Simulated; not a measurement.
Geometry relaxation of Pt16H (part 3 of 3)

Pt16H (slab, 17 atoms in the cell); DFT PBE+D3(BJ), scalar-relativistic, plane waves, PAW, no spin polarisation; cutoff 420 eV, 6×6×1 k-mesh, Gaussian smearing of 0.1 eV. The structure derives from an entry of the Crystallography Open Database. The input holds or restrains some coordinates.

Geometry of the input (Å; fractional positions):
```
5.5559  0.0000  0.0000
-2.7779  4.8115  0.0000
0.0000  0.0000  25.8045
Pt 0.3333  0.1667  0.3294
Pt 0.3333  0.6667  0.3294
Pt 0.8333  0.1667  0.3294
Pt 0.8333  0.6667  0.3294
Pt 0.6667  0.3333  0.4173
Pt 0.6667  0.8333  0.4173
Pt 0.1667  0.3333  0.4173
Pt 0.1667  0.8333  0.4173
Pt -0.0000  0.5000  0.5046
Pt 0.0000  0.0000  0.5046
Pt 0.5000  0.5000  0.5046
Pt 0.5000  0.0000  0.5046
Pt 0.3333  0.6667  0.5935
Pt 0.3333  0.1667  0.5935
Pt 0.8333  0.6667  0.5935
Pt 0.8333  0.1667  0.5935
H  0.1667  0.3333  0.6121
```

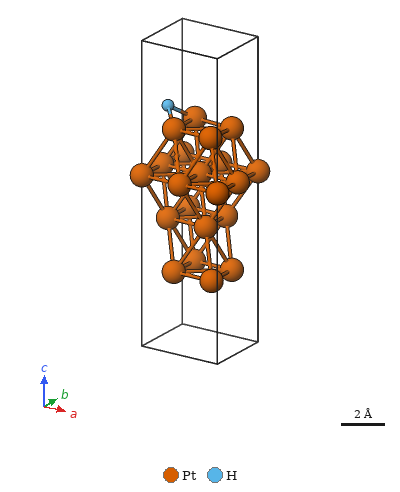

Figure 1. The geometry at step 3 of the log (ball-and-stick view of the cell of the calculation, with the vacuum cut short, seen slightly off an axis).

**Output, continued**
```
  k-point 2: bands = ["-93.9460", "-93.9039", "-93.8946", "-93.8911", "-93.8729", "-93.8634", "-93.8599", "-93.8376", "-93.5540", "-93.5433", "-93.5399", "-93.4456", "-93.4354", "-93.4315", "-93.4251", "-93.4166", "-48.3145", "-48.3012", "-48.2873", "-48.2655", "-48.2617", "-48.2529", "-48.2383", "-48.1615", "-48.1466", "-48.1411", "-48.1289", "-48.1117", "-48.1103", "-48.0853", "-48.0635", "-48.0557", "-48.0533", "-48.0385", "-48.0345", "-48.0239", "-48.0027", "-48.0008", "-47.9984", "-47.9881",
      "-47.9533", "-47.9452", "-47.9426", "-47.8860", "-47.8790", "-47.8567", "-47.8509", "-47.8433", "-47.7703", "-47.7223", "-47.7180", "-47.7105", "-47.6759", "-47.6576", "-47.6548", "-47.6109", "-47.5174", "-47.4979", "-47.4908", "-47.4490", "-47.4341", "-47.4293", "-47.4283", "-47.4080", "-4.1838", "-3.4228", "-2.5429", "-2.4039", "-1.8937", "-1.7004", "-1.6449", "-1.6319", "-1.5108", "-1.5050", "-1.4629", "-1.2538", "-1.1347", "-1.1044", "-1.0452", "-0.8795",
      "-0.8181", "-0.6931", "-0.5143", "-0.3618", "-0.1938", "-0.1768", "-0.0016", "0.1441", "0.1972", "0.2488", "0.3889", "0.4563", "0.6418", "0.7505", "0.8447", "0.9009", "1.0189", "1.0583", "1.0681", "1.1017", "1.1702", "1.2445", "1.2770", "1.2904", "1.4070", "1.4648", "1.5136", "1.5805", "1.5931", "1.6136", "1.8198", "1.9793", "2.1280", "2.1484", "2.2269", "2.3022", "2.3192", "2.3790", "2.4048", "2.4876",
      "2.5400", "2.5637", "2.6168", "2.7289", "3.0444", "3.1154", "3.1353", "3.2072", "3.3213", "3.3978", "3.4276", "3.4503", "3.5499", "3.5684", "3.6425", "3.7052", "3.8330", "3.9608", "4.0007", "4.1399", "4.1423", "4.1866", "4.2120", "4.5266", "4.5314", "4.5372", "4.6172", "4.8330", "4.8416", "5.2714", "5.7997", "6.4526", "6.4861", "6.7661", "6.9320", "7.4846", "7.7002", "7.9333", "7.9993", "9.6888",
      "9.9173", "10.3561", "10.4346", "10.5957", "10.6918", "10.6942", "11.2765", "11.4467", "11.5867", "11.8276", "12.1035", "12.4164", "12.5143", "12.7669"]
  k-point 6: bands = ["-93.9453", "-93.9000", "-93.8996", "-93.8907", "-93.8680", "-93.8671", "-93.8608", "-93.8379", "-93.5507", "-93.5463", "-93.5401", "-93.4396", "-93.4396", "-93.4330", "-93.4252", "-93.4168", "-48.2642", "-48.2542", "-48.2522", "-48.2259", "-48.2245", "-48.2213", "-48.1960", "-48.1916", "-48.1905", "-48.1688", "-48.1329", "-48.1301", "-48.1242", "-48.0920", "-48.0784", "-48.0512", "-48.0503", "-48.0441", "-48.0432", "-48.0292", "-48.0193", "-48.0004", "-47.9961", "-47.9912",
      "-47.9810", "-47.9758", "-47.8830", "-47.8586", "-47.8512", "-47.8408", "-47.8348", "-47.8241", "-47.7900", "-47.7856", "-47.7854", "-47.6967", "-47.6958", "-47.6643", "-47.6581", "-47.6579", "-47.5109", "-47.5032", "-47.4917", "-47.4401", "-47.4398", "-47.4304", "-47.4295", "-47.4082", "-3.0276", "-2.6361", "-2.6132", "-2.5156", "-1.7157", "-1.6762", "-1.4651", "-0.8937", "-0.8696", "-0.8191", "-0.8169", "-0.8012", "-0.6867", "-0.6855", "-0.6718", "-0.6043",
      "-0.3709", "-0.3624", "-0.3216", "-0.2686", "-0.2012", "-0.1478", "-0.0936", "-0.0536", "0.0130", "0.0308", "0.0811", "0.1423", "0.1584", "0.4119", "0.4188", "0.5343", "0.6561", "0.7473", "0.7901", "0.8017", "0.8140", "0.8293", "0.8584", "1.0451", "1.0863", "1.1222", "1.2508", "1.4376", "1.5832", "1.6362", "1.6699", "1.6709", "1.6872", "1.8032", "1.8100", "1.8372", "2.2658", "2.3069", "2.3091", "2.4305",
      "2.4416", "2.4738", "2.5402", "2.7812", "2.9087", "2.9126", "2.9139", "2.9445", "3.2656", "3.3627", "3.4126", "3.5842", "3.6085", "3.7174", "3.7216", "3.7865", "3.7931", "3.8249", "3.9486", "3.9700", "3.9789", "4.1093", "4.1238", "4.1245", "4.2172", "4.2398", "4.2664", "4.2697", "4.2874", "4.3394", "5.1573", "5.3056", "5.3134", "7.1385", "7.3321", "7.4173", "9.2972", "9.3167", "9.4314", "9.6222",
      "9.9613", "10.0621", "10.1063", "10.9438", "11.2444", "11.4762", "11.5940", "11.6102", "11.9616", "11.9711", "12.1848", "12.1957", "12.3553", "12.9146"]
--- Relaxed structure (5 steps of the walk, 5 accepted, 0 SCFs on fresh bases) ---
  F+E_penalty+E_count = -200389.20477770 eV   max|allowed force component| = 2.170e-2 eV/Å
  atoms:
    - { symbol: Pt, position: [0.3333333333333333, 0.16666666666666666, 0.329399325] }
    - { symbol: Pt, position: [0.3333333333333333, 0.6666666666666665, 0.329399325] }
    - { symbol: Pt, position: [0.8333333333333334, 0.16666666666666666, 0.329399325] }
    - { symbol: Pt, position: [0.8333333333333335, 0.6666666666666666, 0.329399325] }
    - { symbol: Pt, position: [0.6666666666666667, 0.3333333333333333, 0.41729786710000005] }
    - { symbol: Pt, position: [0.6666666666666667, 0.8333333333333333, 0.41729786710000005] }
    - { symbol: Pt, position: [0.16666666666666669, 0.33333333333333337, 0.41729786710000005] }
    - { symbol: Pt, position: [0.1666666666666667, 0.8333333333333333, 0.41729786710000005] }
    - { symbol: Pt, position: [0.00039576358195519967, 0.4996042364180449, 0.5048386153169908] }
    - { symbol: Pt, position: [0.000395763581955112, 0.0007915271639101802, 0.5048386153169908] }
    - { symbol: Pt, position: [0.4992084728360897, 0.4996042364180449, 0.5048386153169908] }
    - { symbol: Pt, position: [0.5, -2.597950915417881e-17, 0.5053253585190048] }
    - { symbol: Pt, position: [0.3365191416861453, 0.6730382833722904, 0.5953458068015667] }
    - { symbol: Pt, position: [0.3365191416861453, 0.16348085831385464, 0.5953458068015667] }
    - { symbol: Pt, position: [0.8333333333333335, 0.6666666666666666, 0.5930838392804233] }
    - { symbol: Pt, position: [0.8269617166277095, 0.16348085831385464, 0.5953458068015667] }
    - { symbol: H, position: [0.16666666666666669, 0.33333333333333337, 0.6293691051554003] }
```

**Trajectory as extended XYZ (Å, eV, eV/Å), 5 frames, from step=1 to step=5**
```
17
Lattice="5.5559 0.0000 0.0000 -2.7779 4.8115 0.0000 0.0000 0.0000 25.8045" Properties=species:S:1:pos:R:3:forces:R:3 step=1 energy=-200388.73030
Pt    1.3890    0.8019    8.5000   -0.0088   0.0051  -0.1957
Pt    0.0000    3.2077    8.5000    0.0000  -0.0102  -0.1957
Pt    4.1669    0.8019    8.5000    0.0088   0.0051  -0.1957
Pt    2.7779    3.2077    8.5000    0.0000   0.0000  -0.2352
Pt    2.7779    1.6038   10.7682    0.0000   0.0086   0.1309
Pt    1.3890    4.0096   10.7682    0.0074  -0.0043   0.1309
Pt    0.0000    1.6038   10.7682    0.0000   0.0000   0.1964
Pt   -1.3890    4.0096   10.7682   -0.0074  -0.0043   0.1309
Pt   -1.3890    2.4058   13.0210   -0.0601   0.0347  -0.1812
Pt    0.0000    0.0000   13.0210    0.0000  -0.0694  -0.1812
Pt    1.3890    2.4058   13.0210    0.0601   0.0347  -0.1812
Pt    2.7779    0.0000   13.0210    0.0000   0.0000  -0.0722
Pt    0.0000    3.2077   15.3151    0.0000   2.0560  -0.2355
Pt    1.3890    0.8019   15.3151    1.7806  -1.0280  -0.2355
Pt    2.7779    3.2077   15.3151    0.0000   0.0000  -0.0804
Pt    4.1669    0.8019   15.3151   -1.7806  -1.0280  -0.2355
H     0.0000    1.6038   15.7951    0.0000   0.0000   1.6364
17
Lattice="5.5559 0.0000 0.0000 -2.7779 4.8115 0.0000 0.0000 0.0000 25.8045" Properties=species:S:1:pos:R:3:forces:R:3 step=2 energy=-200389.07505
Pt    1.3890    0.8019    8.5000   -0.0184   0.0106  -0.1918
Pt    0.0000    3.2077    8.5000    0.0000  -0.0213  -0.1918
Pt    4.1669    0.8019    8.5000    0.0184   0.0106  -0.1918
Pt    2.7779    3.2077    8.5000    0.0000   0.0000  -0.2054
Pt    2.7779    1.6038   10.7682    0.0000  -0.0109   0.0123
Pt    1.3890    4.0096   10.7682   -0.0095   0.0055   0.0123
Pt    0.0000    1.6038   10.7682    0.0000   0.0000   0.1667
Pt   -1.3890    4.0096   10.7682    0.0095   0.0055   0.0123
Pt   -1.3913    2.4071   13.0113    0.1563  -0.0903   0.2540
Pt    0.0000   -0.0027   13.0113    0.0000   0.1805   0.2540
Pt    1.3913    2.4071   13.0113   -0.1563  -0.0903   0.2540
Pt    2.7779    0.0000   13.0101    0.0000   0.0000  -0.0342
Pt    0.0000    3.2872   15.3599    0.0000  -0.6355  -0.2160
Pt    1.4578    0.7622   15.3599   -0.5503   0.3177  -0.2160
Pt    2.7779    3.2077   15.3019    0.0000   0.0000  -0.0687
Pt    4.0980    0.7622   15.3599    0.5503   0.3177  -0.2160
H     0.0000    1.6038   15.9898    0.0000   0.0000   0.5653
17
Lattice="5.5559 0.0000 0.0000 -2.7779 4.8115 0.0000 0.0000 0.0000 25.8045" Properties=species:S:1:pos:R:3:forces:R:3 step=3 energy=-200389.19226
Pt    1.3890    0.8019    8.5000   -0.0190   0.0110  -0.1956
Pt    0.0000    3.2077    8.5000    0.0000  -0.0220  -0.1956
Pt    4.1669    0.8019    8.5000    0.0190   0.0110  -0.1956
Pt    2.7779    3.2077    8.5000    0.0000   0.0000  -0.2197
Pt    2.7779    1.6038   10.7682    0.0000   0.0351   0.1429
Pt    1.3890    4.0096   10.7682    0.0304  -0.0175   0.1429
Pt    0.0000    1.6038   10.7682    0.0000   0.0000   0.2695
Pt   -1.3890    4.0096   10.7682   -0.0304  -0.0175   0.1429
Pt   -1.3848    2.4034   13.0299    0.0002  -0.0001  -0.0015
Pt    0.0000    0.0048   13.0299    0.0000   0.0003  -0.0015
Pt    1.3848    2.4034   13.0299   -0.0002  -0.0001  -0.0015
Pt    2.7779    0.0000   13.0172    0.0000   0.0000   0.1036
Pt    0.0000    3.2579   15.3621    0.0000  -0.2936  -0.0317
Pt    1.4324    0.7768   15.3621   -0.2543   0.1468  -0.0317
Pt    2.7779    3.2077   15.3041    0.0000   0.0000   0.0055
Pt    4.1234    0.7768   15.3621    0.2543   0.1468  -0.0317
H     0.0000    1.6038   16.1846    0.0000   0.0000   0.0992
17
Lattice="5.5559 0.0000 0.0000 -2.7779 4.8115 0.0000 0.0000 0.0000 25.8045" Properties=species:S:1:pos:R:3:forces:R:3 step=4 energy=-200389.20458
Pt    1.3890    0.8019    8.5000   -0.0151   0.0087  -0.1870
Pt    0.0000    3.2077    8.5000    0.0000  -0.0175  -0.1870
Pt    4.1669    0.8019    8.5000    0.0151   0.0087  -0.1870
Pt    2.7779    3.2077    8.5000    0.0000   0.0000  -0.2495
Pt    2.7779    1.6038   10.7682    0.0000   0.0101   0.1803
Pt    1.3890    4.0096   10.7682    0.0087  -0.0050   0.1803
Pt    0.0000    1.6038   10.7682    0.0000   0.0000   0.2722
Pt   -1.3890    4.0096   10.7682   -0.0087  -0.0050   0.1803
Pt   -1.3854    2.4037   13.0288   -0.0031   0.0018  -0.0033
Pt    0.0000    0.0041   13.0288    0.0000  -0.0036  -0.0033
Pt    1.3854    2.4037   13.0288    0.0031   0.0018  -0.0033
Pt    2.7779    0.0000   13.0356    0.0000   0.0000   0.0574
Pt    0.0000    3.2376   15.3663    0.0000   0.0119  -0.0088
Pt    1.4149    0.7870   15.3663    0.0103  -0.0059  -0.0088
Pt    2.7779    3.2077   15.3060    0.0000   0.0000   0.0001
Pt    4.1410    0.7870   15.3663   -0.0103  -0.0059  -0.0088
H     0.0000    1.6038   16.2521    0.0000   0.0000  -0.0239
17
Lattice="5.5559 0.0000 0.0000 -2.7779 4.8115 0.0000 0.0000 0.0000 25.8045" Properties=species:S:1:pos:R:3:forces:R:3 step=5 energy=-200389.20478
Pt    1.3890    0.8019    8.5000   -0.0146   0.0084  -0.1863
Pt    0.0000    3.2077    8.5000    0.0000  -0.0168  -0.1863
Pt    4.1669    0.8019    8.5000    0.0146   0.0084  -0.1863
Pt    2.7779    3.2077    8.5000    0.0000   0.0000  -0.2542
Pt    2.7779    1.6038   10.7682    0.0000   0.0002   0.1825
Pt    1.3890    4.0096   10.7682    0.0001  -0.0001   0.1825
Pt    0.0000    1.6038   10.7682    0.0000   0.0000   0.2641
Pt   -1.3890    4.0096   10.7682   -0.0001  -0.0001   0.1825
Pt   -1.3857    2.4039   13.0271    0.0006  -0.0004  -0.0023
Pt    0.0000    0.0038   13.0271    0.0000   0.0007  -0.0023
Pt    1.3857    2.4039   13.0271   -0.0006  -0.0004  -0.0023
Pt    2.7779    0.0000   13.0397    0.0000   0.0000  -0.0217
Pt    0.0000    3.2384   15.3626    0.0000  -0.0007   0.0062
Pt    1.4155    0.7866   15.3626   -0.0006   0.0003   0.0062
Pt    2.7779    3.2077   15.3043    0.0000   0.0000   0.0020
Pt    4.1404    0.7866   15.3626    0.0006   0.0003   0.0062
H     0.0000    1.6038   16.2406    0.0000   0.0000   0.0096
```

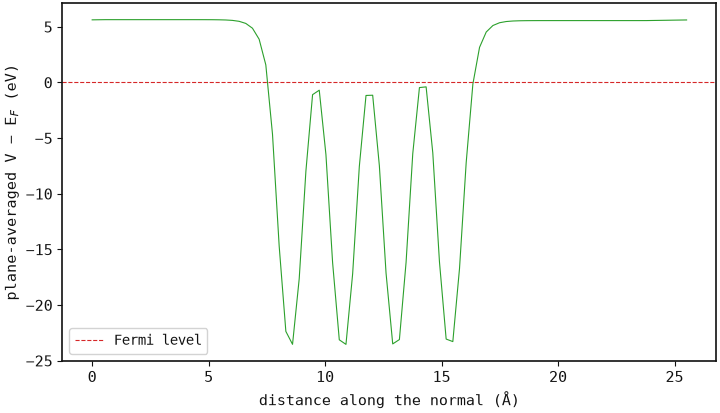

Figure 2. Plane average of the electrostatic potential energy of an electron across the cell, from the Fermi level. The vacuum level lies 5.55 eV above the Fermi level on the upper side and 5.64 eV on the lower.

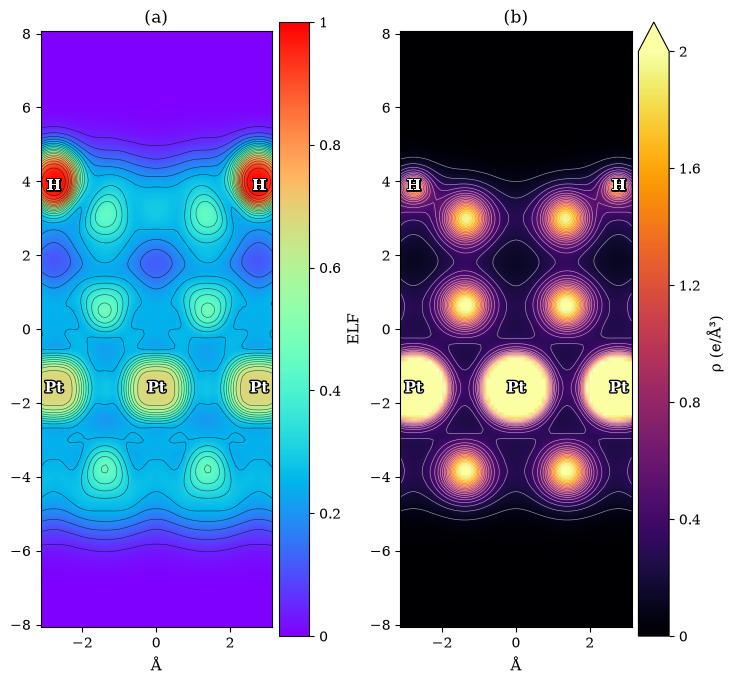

Figure 3. (a) ELF; (b) valence pseudo-density on the (11̄0) plane of the calculation cell, a cut from vacuum to vacuum. Pt–Pt (2.78 Å): ρ is about 0.37 e/Å³ halfway; the ELF is about 0.30 at the midpoint; no localised pair between them. The density dies away to nearly zero in the vacuum. The strong features right at Pt lie inside the PAW spheres (semicore, d or f shells) and say nothing about bonding. The fields are those of the smooth PAW valence density.

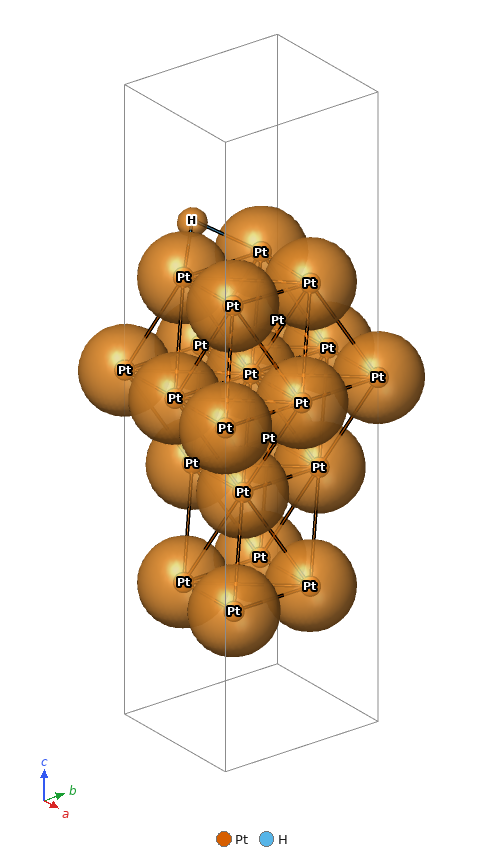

Figure 4. Isosurface of the valence pseudo-density at 0.8 e/Å³ (orange), seen slightly off an axis. Sticks mark near contacts. At this value the density breaks into separate islands; it holds about 75 % of the electrons treated as valence (semicore included). It is pinched off along the Pt–H (1.86 Å), Pt–Pt (2.72 Å), Pt–Pt (2.77 Å) and Pt–Pt (2.83 Å) contacts. On the grid the lowest density along these lines, outside the cores, is 0.58 e/Å³ (Pt–H, 1.86 Å), 0.42 e/Å³ (Pt–Pt, 2.72 Å), 0.38 e/Å³ (Pt–Pt, 2.77 Å) and 0.35 e/Å³ (Pt–Pt, 2.83 Å).

A run of the PBE+D3(BJ) relaxation behind this (17 atoms in its input) took 83 s (wall time) on 4 threads of Intel Xeon Platinum 8488C (Sapphire Rapids), with a peak memory of 2.6 GiB. Launch command: `dft run input.yaml --threads 4 --pin off --max-ram 10240MiB --backend cpu --events-out ev --progress --plain --runs-dir out`. The host was shared, so the time is rough. The program was a development build.
